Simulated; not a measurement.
# Energy of W along a shift of atoms along one path

System: W (R3m, 8 atoms in the cell).
Method: DFT r2SCAN, scalar-relativistic, plane waves, PAW, no spin polarisation.

The 7 runs differ only in the geometry, by a shift of atoms along one path in a fixed cell. The shift s is measured from run 4: W1 moves along the Cartesian direction (−0.58, −0.58, −0.58). The structure derives from an entry of the Crystallography Open Database.

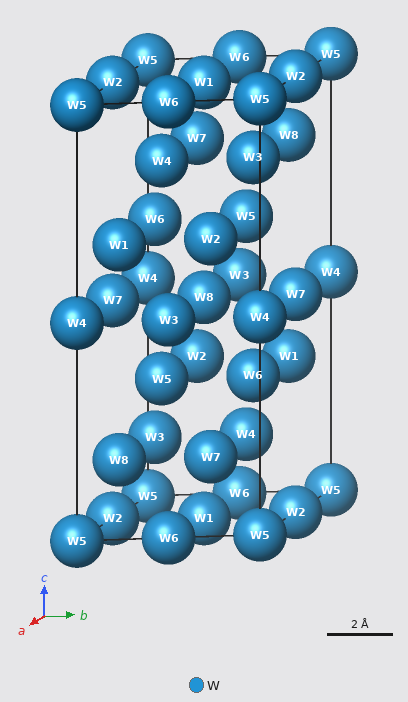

Figure 1. The structure of run 4 (spheres-only view of the cell 3 times as large as that of the calculation, set on its symmetry axes, seen slightly off an axis; atoms are numbered from 1 in the order of the input). An atom can appear more than once, as a periodic image.

**Input of run 4**
```yaml
crystal:
  lattice:
    - [4.06, -4.06, 0.0]
    - [4.06, 0.0, 4.06]
    - [0.0, -4.06, 4.06]
  atoms:
    - { symbol: W, position: [0.492889775, 0.021330675, -0.007110225] }
    - { symbol: W, position: [0.5, 0.0, 0.5] }
    - { symbol: W, position: [0.5, 0.5, 0.0] }
    - { symbol: W, position: [0.5, 0.5, 0.5] }
    - { symbol: W, position: [0.0, 0.0, 0.0] }
    - { symbol: W, position: [0.0, 0.0, 0.5] }
    - { symbol: W, position: [0.0, 0.5, 0.0] }
    - { symbol: W, position: [0.0, 0.5, 0.5] }
basis:
  ecutwfc: 500
kpoints:
  mp_grid: { grid: [10, 10, 10] }
hamiltonian:
  xc: r2scan
scf:
  occupations: { method: gaussian, width: 0.15 }
output:
  forces: true
  stress: true
  eigenvalues: true
```

Command:
```bash
dft run input.yaml --threads 2 --pin off --max-ram 5120MiB --backend cpu --events-out ev --progress --plain --runs-dir out
```

Lattice vectors (Å) and fractional positions of run 4:
```
   4.060000   -4.060000    0.000000
   4.060000    0.000000    4.060000
   0.000000   -4.060000    4.060000
W   0.492890  0.021331 -0.007110
W   0.500000  0.000000  0.500000
W   0.500000  0.500000  0.000000
W   0.500000  0.500000  0.500000
W   0.000000  0.000000  0.000000
W  -0.000000  0.000000  0.500000
W  -0.000000  0.500000  0.000000
W  -0.000000  0.500000  0.500000
```

Run 2 differs from it as follows:
```diff
-    - { symbol: W, position: [0.492889775, 0.021330675, -0.007110225] }
+    - { symbol: W, position: [0.48862364, 0.03412908, -0.01137636] }
```

**Results, with one run withheld**

| run | shift s of W1 (Å) | free energy per atom, from the lowest run given (meV) | pressure (GPa) | force along the path (eV/Å) |
| --- | --- | --- | --- | --- |
| 1 | −0.0800 | 17.64 | −7.99 | 1.497 |
| 2 | −0.0600 | ? | ? | ? |
| 3 | −0.0400 | 10.72 | −8.32 | 1.260 |
| 4 | 0.0000 | 5.15 | −8.57 | 0.956 |
| 5 | 0.0200 | 2.98 | −8.67 | 0.782 |
| 6 | 0.0400 | 1.25 | −8.74 | 0.597 |
| 7 | 0.1400 | 0.00 | −8.79 | −0.403 |

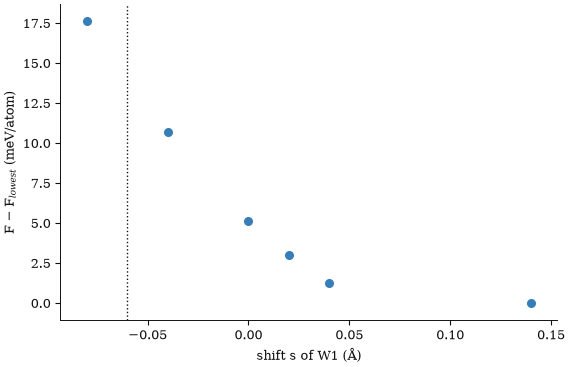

Figure 2. Free energy per atom of the runs given; the dotted line marks run 2.

Fit the runs given and predict run 2.

A cubic polynomial in the coordinate, fitted to the 6 runs given, misses them by at most 0.01 meV per atom. With x = s − 0.0133, it reads F = 3.6681 − 105.51 x + 529.6 x² + 589.64 x³ (meV per atom). At run 2 it gives 14.02 meV per atom, and the run itself gives 14.03. The slope of the fit gives a force −dF/ds of 1.389 eV/Å along the path (summed over the atoms that move), and the printed forces give 1.388 eV/Å. The fit has its minimum at s = 0.1003 Å.

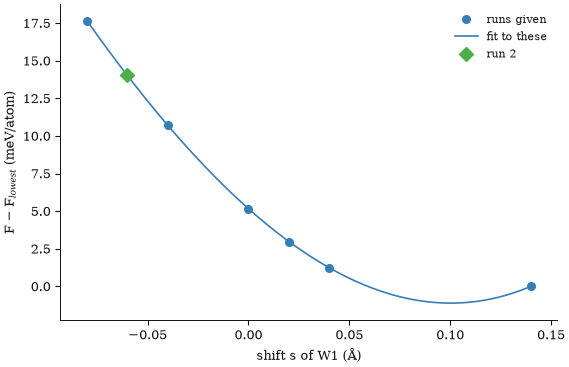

Figure 3. The fit and the withheld run.

**Output, shortened to warnings, some set-up lines, iterations and results (run 2)**
```
Basis set: ecut = 500 eV, 3479 PW (Γ), exchange–correlation on 180×180×180 points (64 copies of the dense FFT grid, shifted against one another)
Symmetry: 6 space group operations
k-points: 116 of 1000 (time reversal used)
Initial density: superposition of atomic densities (neutral atoms: chi_scale 0, normalization atom), corrected by the library's trained network
[...]
SCF iter   1: F=—  HF=-83173.635485 eV  |F-HF|=—  |Δ(HF+E_count)|=         —  Δρ=6.25e-3  dr2=2.65e-2  dr2_τ=3.22e-1  ethr=1.77e-3  ⟨swp⟩=4.6  Hψ=29218  notcnv=0
SCF iter   2: F=—  HF=-83173.722228 eV  |F-HF|=—  |Δ(HF+E_count)|=   8.67e-2  Δρ=3.86e-3  dr2=8.40e-3  dr2_τ=1.05e-3  ethr=2.36e-5  ⟨swp⟩=2.1  Hψ=12620  notcnv=0  defer=2
SCF iter   3: F=—  HF=-83173.725349 eV  |F-HF|=—  |Δ(HF+E_count)|=   3.12e-3  Δρ=6.08e-4  dr2=7.04e-4  dr2_τ=1.75e-4  ethr=7.50e-6  ⟨swp⟩=2.7  Hψ=13760  notcnv=0  defer=2
SCF iter   4: F=—  HF=-83173.725395 eV  |F-HF|=—  |Δ(HF+E_count)|=   4.58e-5  Δρ=2.61e-4  dr2=1.24e-4  dr2_τ=2.57e-5  ethr=6.28e-7  ⟨swp⟩=2.0  Hψ=10381  notcnv=0  defer=2
SCF iter   5: F=—  HF=-83173.725401 eV  |F-HF|=—  |Δ(HF+E_count)|=   5.94e-6  Δρ=1.02e-4  dr2=1.05e-5  dr2_τ=9.27e-7  ethr=1.11e-7  ⟨swp⟩=2.0  Hψ=9382  notcnv=0  defer=2
SCF iter   6: F=—  HF=-83173.725582 eV  |F-HF|=—  |Δ(HF+E_count)|=   1.81e-4  Δρ=3.70e-5  dr2=1.44e-6  dr2_τ=6.84e-8  ethr=9.40e-9  ⟨swp⟩=2.1  Hψ=9867  notcnv=0  defer=2
SCF iter   7: F=—  HF=-83173.725582 eV  |F-HF|=—  |Δ(HF+E_count)|=   3.84e-7  Δρ=1.01e-5  dr2=1.11e-7  dr2_τ=1.12e-8  ethr=1.28e-9  ⟨swp⟩=2.0  Hψ=10278  notcnv=0  defer=2
SCF iter   8: F=-83173.725582 eV  HF=-83173.725582 eV  |F-HF|=2.75e-9  |Δ(HF+E_count)|=   1.42e-8  Δρ=4.70e-6  dr2=1.71e-8  dr2_τ=1.40e-9  ethr=8.93e-11  ⟨swp⟩=9.7  Hψ=27710  …
SCF 1 converged in 8 iterations: F = -83173.725582 eV  dr2 = 1.71e-8
SCF converged after 8 iterations
Free energy (F): -83173.725582 eV
Harris-Foulkes:  -83173.725582 eV  (|F-HF|=2.75e-9)
Internal energy: -83173.610144 eV  (E = F + TS)
E sigma→0 (E₀):  -83173.667863 eV
Entropy (-TS):   -0.115438 eV (-14.430 meV/atom)
Fermi energy:    20.682762 eV
--- Per-component energies (eV) ---
  E_band       = -903.836261
  E_kinetic    = 3590.382375
  E_local      = -5120.866232  (includes V_loc(G=0)·N_el)
  E_nonlocal   = 10.529962
  E_hartree    = 1821.382666
  E_xc         = -1985.234858
  E_vxc        = -2069.683385  (∫ρ·V_xc dr)
  E_paw        = -68744.257499  (= ΣΔE_a)
  E_vpaw       = -1064.200463  (= ΣTr[D̂ρ^β])
  E_aug_tail   = -0.000337  (compensation charges beyond the density's cutoff)
  E_vtau       = 107.232428  (kinetic-family band-sum trace: ∫τ·v_τ [+ j·A + Jᵃ·Aᵃ] dr)
  E_ewald      = -12740.842630
  E_core_change = -4.703590  (= ΣΔE_core)
  E_smearing   = -0.115438  (= −TS)
  E_closure    = 0.000000  (closes the sum)
  Σ components = -83173.725582   (vs F -83173.725582, Δ=0.00e0)
--- Forces (eV/Å), atoms counted from 1 ---
  atom   1  W     -0.80109542    -0.80109542    -0.80109542
  atom   2  W     -0.20519601    -0.19861220    -0.19861220
  atom   3  W      0.79151247    -0.21964778     0.79151247
  atom   4  W      0.79151247     0.79151247    -0.21964778
  atom   5  W     -0.19861220    -0.19861220    -0.20519601
  atom   6  W     -0.19861220    -0.20519601    -0.19861220
  atom   7  W     -0.21964778     0.79151247     0.79151247
  atom   8  W      0.04014107     0.04014107     0.04014107
  max |Σ_I F_I| component: 2.40e-6 eV/Å
--- Stress (GPa, compression-positive) ---
       -8.164369      -0.996388      -0.996388
       -0.996388      -8.164369      -0.996388
       -0.996388      -0.996388      -8.164369
  P = ⅓ Tr σ = -8.1644 GPa (-81.644 kbar)
```

Notes: Spin–orbit coupling is left out, which matters for W.

Run times: 7 timed runs behind this (r2SCAN single point; inputs of 8 atoms) needed 34 to 49 s of wall time each (median 38 s), on 2 threads of Intel Xeon 6975P-C (Granite Rapids). The hosts were shared with other jobs. The program was a development build.
